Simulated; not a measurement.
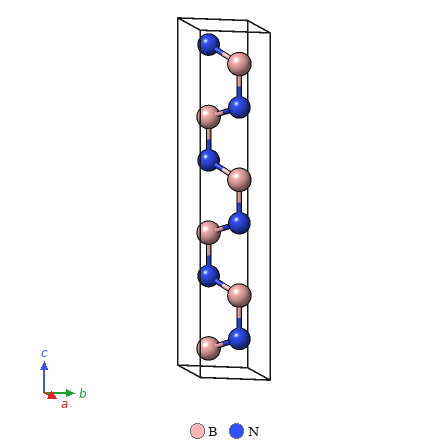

System: BN, space group P6_3mc (No. 186). The picture shows the cell.

Structure:
```yaml
crystal:
  lattice:
    - [-2.55458, 0.00000, 0.00000]
    - [-1.27729, -2.21233, 0.00000]
    - [0.00000, 0.00000, 12.67354]
  atoms:
    - { symbol: B, position: [0.66667, 0.66667, 0.22912] }
    - { symbol: B, position: [0.66667, 0.66667, 0.56245] }
    - { symbol: B, position: [0.66667, 0.66667, 0.89579] }
    - { symbol: B, position: [0.33333, 0.33333, 0.06245] }
    - { symbol: B, position: [0.33333, 0.33333, 0.39579] }
    - { symbol: B, position: [0.33333, 0.33333, 0.72912] }
    - { symbol: N, position: [0.66667, 0.66667, 0.10425] }
    - { symbol: N, position: [0.66667, 0.66667, 0.43758] }
    - { symbol: N, position: [0.66667, 0.66667, 0.77091] }
    - { symbol: N, position: [0.33333, 0.33333, 0.93758] }
    - { symbol: N, position: [0.33333, 0.33333, 0.27091] }
    - { symbol: N, position: [0.33333, 0.33333, 0.60425] }
```

How it was computed, with an electronic-structure code: rigid slide of a crystal across a plane by tilting cell vector c, one fault a cell, unrelaxed, by plane-wave density functional theory with PAW datasets, free energies less that of the undisturbed cell; scalar-relativistic. Level: PBE, no spin polarisation.

```csv
setting,value
wave cutoff,420 eV
k mesh,10×10×2
occupations,Gaussian
smearing width,0.05 eV
k shift,"(0, 0, 0) (mesh steps)"
start,relaxed
height of the cut,0 (fraction of cell vector c)
slip vector,"(1, 1) (multiples of cell vectors a and b)"
```

Describe the result: the fault energy and shear traction against slip. The slip takes the values 0.0000, 0.0833, 0.1667, 0.2500, 0.3333, 0.4167, 0.5000, 0.5833, 0.6667, 0.7500, 0.8333, 0.9167.

The highest fault energy among the points, a lower bound to the barrier to rigid slip along this vector, is 11000 mJ/m² at slip 0.667; a local minimum of 7160 mJ/m² at slip 0.417 lies on this line, which needn't make it a metastable fault. The shear traction goes from 0 GPa at slip 0.0000 to −63 GPa at 0.9167, not monotonically, with a high of 83 GPa at 0.1667 and a low of −114 GPa at 0.8333. The spacing at cut is 1.58 Å.

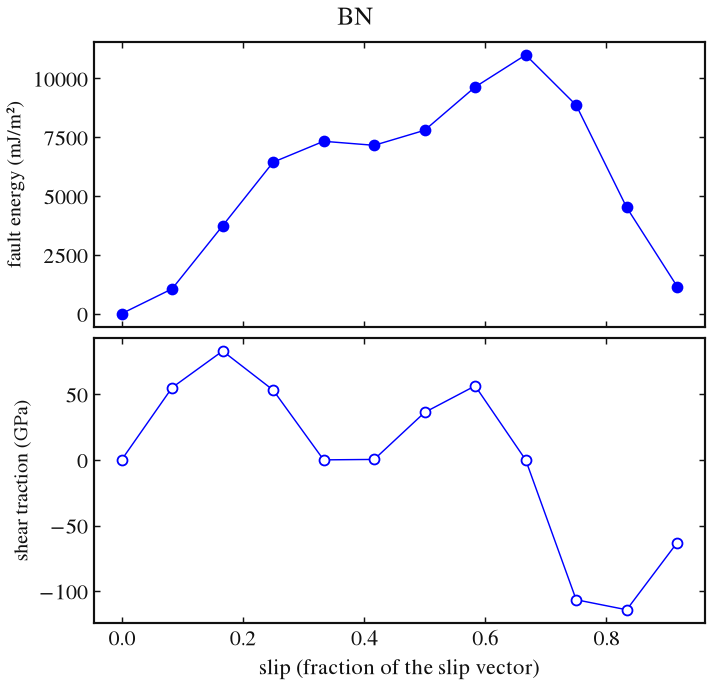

Run times: 12 of the runs behind this (PBE single point; inputs of 12 atoms) took 3 to 10 s of wall time each (median 7.7 s), on 2 threads of Intel Xeon Platinum 8259CL (Skylake/Cascade Lake). Launch command: `dft run input.yaml --threads 2 --pin off --max-ram 5120MiB --backend cpu --events-out ev --progress --plain --runs-dir out`. The hosts were shared with other jobs. The program was a development build.
